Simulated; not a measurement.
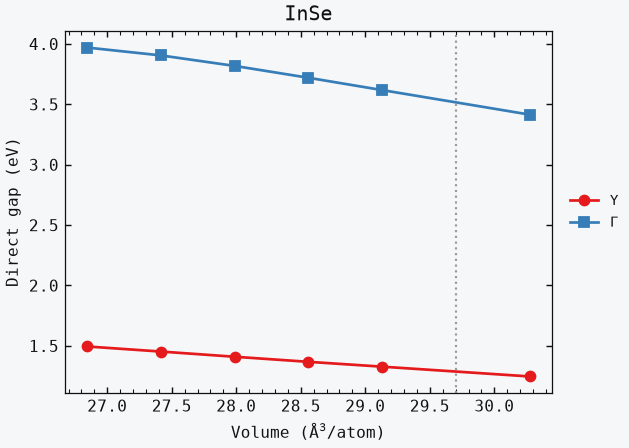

Direct gap at each named k point. In reduced coordinates of the cell that was run, Y is (0, 0, −0.5). One run is left out (dotted line).

System: InSe, space group C2/m (No. 12), 4 atoms in the primitive cell. The cell is scaled at fixed shape and fractional positions. At 28.56 Å³/atom, a = 6.18 Å, b = 6.18 Å, c = 5.07 Å, α = 108.68°, β = 108.68°, γ = 38.85°. Level of theory: LDA, built-in PAW, no spin polarisation, no spin-orbit coupling, 7×7×6 k mesh, 420 eV cutoff.

```
       volume  Y (eV)  Γ (eV)
26.85 Å³/atom    1.49    3.97
27.42 Å³/atom    1.45    3.90
27.99 Å³/atom    1.41    3.82
28.56 Å³/atom    1.37    3.72
29.13 Å³/atom    1.33    3.62
30.27 Å³/atom    1.25    3.41
```

Estimate the values at 29.70 Å³/atom.

Answer. Fits through the other points against the logarithm of the volume give 1.29 eV at Y (a straight line) and 3.52 eV at Γ (a parabola). The run itself gives 1.29 and 3.52 eV, within 0.01 eV of the estimates.

What are the deformation potentials dE/d ln V?

Answer. Straight lines against ln V have slopes of −2.1 eV at Y and −4.7 eV at Γ. The points bend away from straight lines by up to 0.03 eV, so these are means over the range.

The smallest gap over all k points computed is 1.10, 1.07, 1.03, 1.00, 0.96, 0.93 and 0.90 eV in turn; it lies up to 0.39 eV under the lowest value plotted. Spin-orbit coupling is left out, which matters for In and Se. The PAW data sets were made with another functional. LDA, GGA and most meta-GGA functionals understate gaps. The cell comes from a database of computed structures, and whether it is the stable form of this composition wasn't checked.

Wall-clock times with 4 atoms in the input: LDA single point (6 runs), 4.6 to 6.3 s each on 2 threads of Intel Xeon 6975P-C (Granite Rapids); LDA band structure, 26 s on one thread of Intel Xeon at 2.3 GHz. Launch command of the longest: `dft run input.yaml --threads 1 --pin off --max-ram 3584MiB --backend cpu --events-out ev --progress --plain --runs-dir out`. Each time covers all that its run computed. The hosts were shared with other jobs. The program was a development build.
